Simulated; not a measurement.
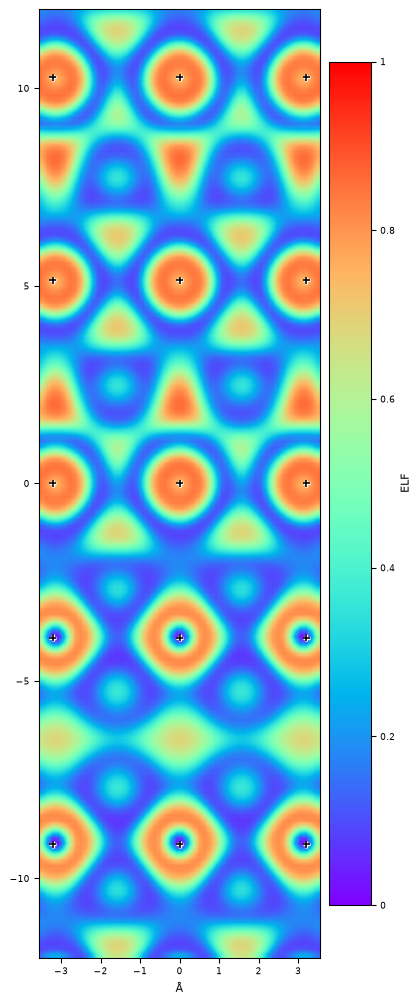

The ELF on a plane through atoms (crosses mark nuclei in the plane).

Level of theory: DFT r2SCAN, scalar-relativistic, plane waves, PAW.

Candidates:
A. SiNi2, a = 3.87 Å, b = 3.87 Å, c = 9.85 Å, α = 90.00°, β = 90.00°, γ = 60.00°. Space group P6₃/mmc; computed without spin polarisation.
B. Hf3N2, a = 3.21 Å, b = 3.21 Å, c = 23.31 Å, α = 90.00°, β = 90.00°, γ = 120.00°. Space group R-3m; a cell that goes back to a database of computed crystals (as listed there, or changed since), not necessarily the ambient phase.

**Which candidate gave the map?**

Candidate B: Hf3N2 on the (100) plane of the conventional cell, which holds Hf and N. Hf–Hf (3.21 Å): the ELF is about 0.20 at the midpoint (no localised pair shows between them).

Timing: one of the runs behind this, the r2SCAN single point (12 atoms in its input), took 85 s of wall time on 2 threads of virtual AMD Turin (Zen 5), with a peak memory of 1.2 GiB. The host was shared, so the time is rough. The program was a development build.
